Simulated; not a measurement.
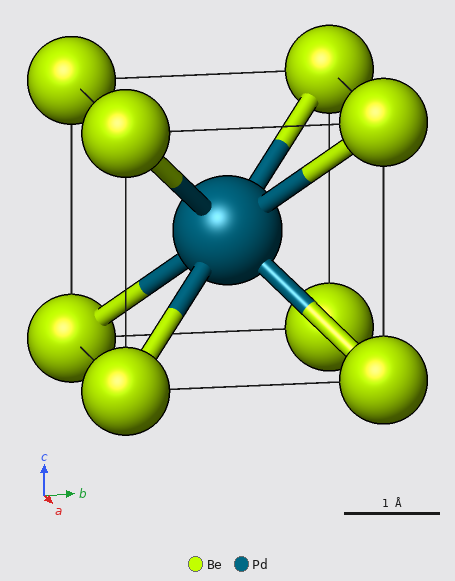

Lattice vibrations of crystalline BePd, space group Pm-3m (No. 221), at the zone centre. The picture is a ball-and-stick view of the cell of the calculation, seen slightly off an axis.

Theory: DFT LDA, scalar-relativistic, plane waves, PAW.

The input:
```yaml
crystal:
  lattice:
    - [2.7735279261, 0.0, 0.0]
    - [0.0, 2.7735279261, 0.0]
    - [0.0, 0.0, 2.7735279261]
  atoms:
    - { symbol: Be, position: [0.0, 0.0, 0.0] }
    - { symbol: Pd, position: [0.5, 0.5, 0.5] }
basis:
  ecutwfc: 420
kpoints:
  mp_grid: { grid: [14, 14, 14] }
hamiltonian:
  xc: lda
scf:
  occupations: { method: fermi_dirac, width: 0.15 }
output:
  eigenvalues: true
phonons:
  method: dfpt
  eigenvectors: true
```

Run as
```bash
dft run input.yaml --threads 1 --pin off --max-ram 3072MiB --backend cpu --events-out ev --progress --plain --runs-dir out
```

The frequencies depend somewhat on the k-mesh and the smearing.

Question: Which optical modes does it have, at what frequencies, and is it stable there?

Answer: The calculation's cell holds 2 atoms, so there are 3 optical modes, in 1 level. The optical modes span T₁u. No level is unstable.

```
level  symmetry  frequency (cm⁻¹)         activity
    1       T₁u               385  infrared-active
```

In this calculation the crystal has no gap, so free carriers would screen its infrared response.

The displacement patterns (one member of each degenerate set):

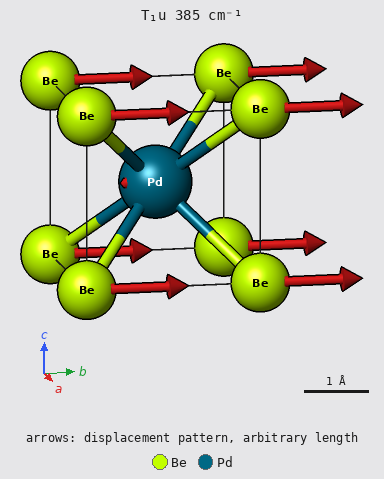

A run of the LDA phonon calculation behind this needed 16 s on one thread of Arm Neoverse V2, with a peak memory of 0.5 GiB. The host was shared, and the program was a development build.
